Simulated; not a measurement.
Sr5Al9

Input

```
crystal:
  lattice:
    - [2.9269190482, 1.6898575004, 11.8746363459]
    - [-2.9269190482, 1.6898575004, 11.8746363459]
    - [0.0, -3.3797150008, 11.8746363459]
  atoms:
    - { symbol: Sr, position: [0.5, 0.5, 0.5] }
    - { symbol: Sr, position: [0.78304978, 0.78304978, 0.78304978] }
    - { symbol: Sr, position: [0.21695022, 0.21695022, 0.21695022] }
    - { symbol: Sr, position: [0.68306437, 0.68306437, 0.68306437] }
    - { symbol: Sr, position: [0.31693563, 0.31693563, 0.31693563] }
    - { symbol: Al, position: [0.0, 0.0, 0.0] }
    - { symbol: Al, position: [0.87603614, 0.87603614, 0.87603614] }
    - { symbol: Al, position: [0.12396386, 0.12396386, 0.12396386] }
    - { symbol: Al, position: [0.76426278, 0.76426278, 0.27398874] }
    - { symbol: Al, position: [0.27398874, 0.76426278, 0.76426278] }
    - { symbol: Al, position: [0.76426278, 0.27398874, 0.76426278] }
    - { symbol: Al, position: [0.23573722, 0.72601126, 0.23573722] }
    - { symbol: Al, position: [0.23573722, 0.23573722, 0.72601126] }
    - { symbol: Al, position: [0.72601126, 0.23573722, 0.23573722] }
kpoints:
  mp_grid: { grid: [7, 7, 7] }
scf:
  occupations: { method: fermi_dirac, width: 0.05 }
hamiltonian:
  xc: pbe
  pseudopotentials: { kind: paw, frozen_core: stored }
output:
  forces: true
  stress: true
  populations: true
  efg: { quadrupole_moments_barn: { Sr: 0.305, Al: 0.1466 } }
  write_density: true
  write_potential: true
  elf: true
  volumetric_format: npy
```

Run with:

```sh
dft run input.yaml --threads 1 --pin off --max-ram 3072MiB --backend cpu --events-out ev --progress --plain --runs-dir out
```

Below, planes, directions and counts refer to the conventional cell (a = 5.85 Å, b = 5.85 Å, c = 35.62 Å, α = 90.00°, β = 90.00°, γ = 120.00°).

Space group R-3m; a cell that goes back to a database of computed crystals (as listed there, or changed since), not necessarily the ambient phase; computed without spin polarisation.

Method: DFT, PBE, plane-wave PAW, default files, scalar-relativistic, frozen cores.

Core electrons are frozen (PAW), and the valence fields are smoothed inside the atomic spheres.

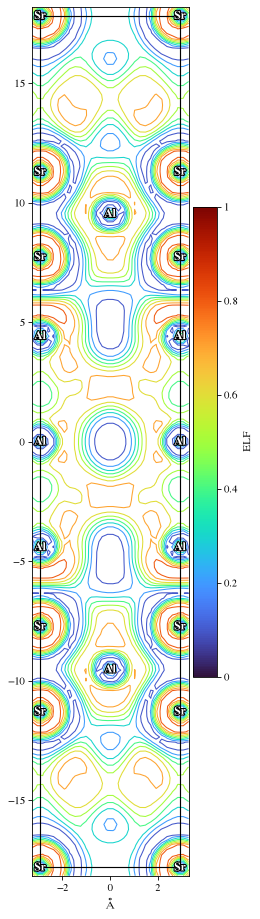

Figure 1. Electron localisation function on the (010) plane of the conventional cell.

### Interpret the plot.

- The plane passes through Sr and Al nuclei.
- Atoms just off the plane (Al, 0.8 Å away) can leave unmarked features too.
- Sr–Al (3.31 Å): the ELF peaks at about 0.85 in the valence shell of Al, 1.1 Å from its nucleus, and drops to about 0.10 between the two atoms.
- Sr–Sr (3.56 Å): the ELF is about 0 at the midpoint; no shared electron pair shows on this line.
- Sr–Al (3.44 Å): the ELF peaks at about 0.65 in the valence shell of Al, 1.1 Å from its nucleus, and drops to about 0.10 between the two atoms.
- The features right at Sr lie inside the PAW spheres, where the map follows smoothed inner orbitals and isn't to be read closely.

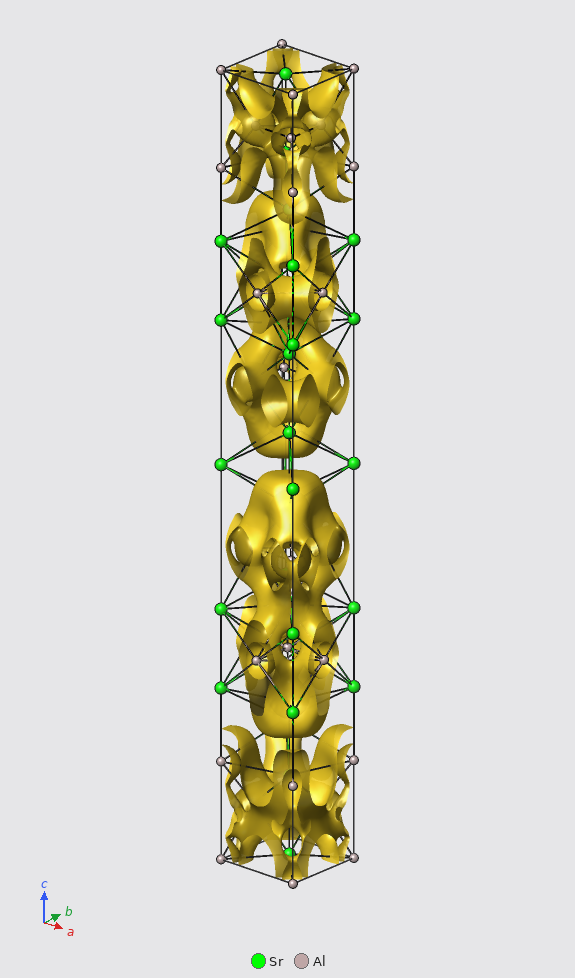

Figure 2. Isosurface of the electron localisation function at 0.6 (yellow), seen slightly off an axis. Only the valence region is drawn (cores and ρ < 0.01 e/Å³ removed). Sticks mark near contacts.

### What do the ELF domains correspond to?

At this value the surface marks out sheets that run through the cell in two directions, counted in one cell of 42 atoms. Any copies at cell faces, edges or corners count once.


Al–Al (2.69 Å): the ELF peaks at about 0.75 between the atoms.

### Metal or insulator at this level of theory?

It is metallic or semimetallic at this level of theory: no gap opens.

Run time: the run behind this (14 atoms in its input) took 45 s on one thread of Intel Xeon Platinum 8488C (Sapphire Rapids), with a peak memory of 0.87 GiB. The host was shared with other jobs. The program was a development build.
